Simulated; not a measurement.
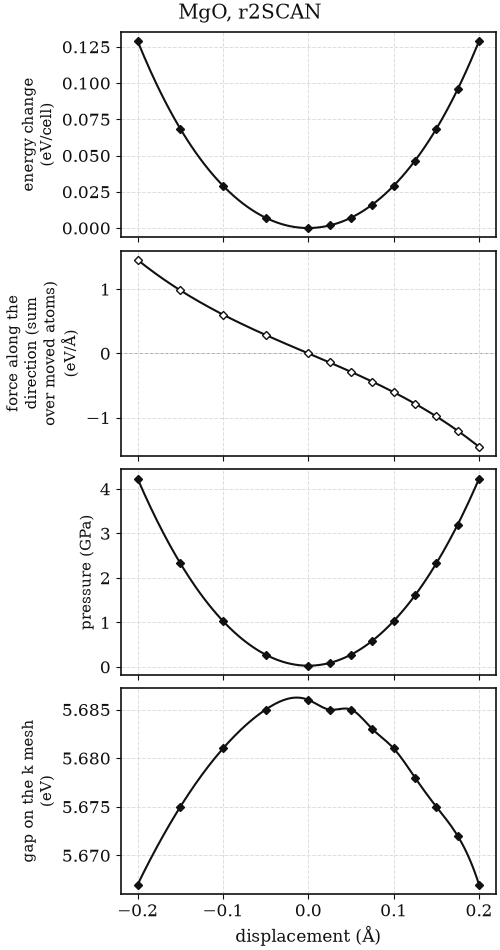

The figure shows the energy change, force along the direction (sum over moved atoms), pressure and gap on the k mesh against displacement for MgO, space group Fm-3m (No. 225).

The given structure:
```
CELL_PARAMETERS angstrom
0.00000 2.10211 2.10211
2.10211 0.00000 2.10211
2.10211 2.10211 0.00000
ATOMIC_POSITIONS crystal
Mg 0.00000 0.00000 0.00000
O 0.50000 0.50000 0.50000
```

Computed with an electronic-structure code: all atoms of one element of a crystal moved along a line, all else fixed, by plane-wave density functional theory with PAW datasets, free energies less that of the undisturbed cell, pressure positive in compression; scalar-relativistic. Level: r2SCAN, no spin polarisation.

```json
{"setting": "wave cutoff", "value": "500 eV"}
{"setting": "k mesh", "value": "10×10×10"}
{"setting": "occupations", "value": "Gaussian"}
{"setting": "smearing width", "value": "0.05 eV"}
{"setting": "k shift", "value": "(0, 0, 0) (mesh steps)"}
{"setting": "start", "value": "relaxed"}
{"setting": "moved element", "value": "Mg"}
{"setting": "direction", "value": "(0, 1, 0) (Cartesian unit vector)"}
```

The points at displacement −0.15, −0.05, 0.1 and 0.2 follow from computed ones by symmetry.

Q: Is the starting structure at a minimum along this coordinate?

A: Yes: the energy rises on both sides of the starting structure, which is therefore a minimum along this path.

Q: What does the force along the direction (sum over moved atoms) do across the range?

A: It falls from 1.46 eV/Å at displacement −0.200 Å to −1.46 eV/Å at 0.200 Å, and changes sign near 0.000 Å.

Q: Read off the course of the pressure.

A: It goes from 4.227 GPa at displacement −0.200 Å to 4.227 GPa at 0.200 Å, not monotonically, with a low of 0.028 GPa at 0.000 Å.

Q: What happens to the gap?

A: It stays open and runs from 5.667 eV at displacement −0.200 Å to 5.667 eV at 0.200 Å, with its largest value, 5.686 eV, at 0.000 Å.

Q: What does the calculation give for the harmonic force constant k (E = k x²/2 near the start)?

A: 5.64 eV/Å².

Time and hardware: 8 of the runs behind this (r2SCAN single point; inputs of 2 atoms) needed 2.6 to 7.2 s of wall time each (median 5.4 s), on one thread of Arm Neoverse V1. Launch command: `dft run input.yaml --threads 1 --pin off --max-ram 2560MiB --backend cpu --events-out ev --progress --plain --runs-dir out`. The hosts were shared with other jobs. The program was a development build.
